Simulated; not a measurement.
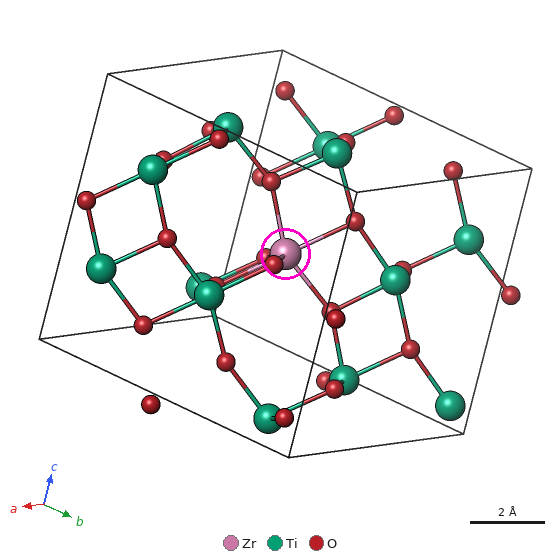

The image is a ball-and-stick drawing of a crystal, viewed from a general direction. The lines enclose the supercell; boundary atoms appear with their images. The host is TiO₂, in a cell of 30 sites, and the cell is neutral. A ring marks the defect's site.

**Which defect is modelled here, and what are its neighbours?**

Zirconium on a titanium site (a substitutional impurity). It is bonded to six O at about 2.0 to 2.1 Å. Not all metal-metal contacts are counted.

The atoms were relaxed in the host's cell with the program, DFT PBEsol, scalar-relativistic, plane waves, PAW.

Time and hardware: the PBEsol relaxation behind this (30 atoms in its input) needed 28 s of wall time on 8 threads of Arm Neoverse V2, with a peak memory of 1.1 GiB. The machine was shared, and the program was a development build.
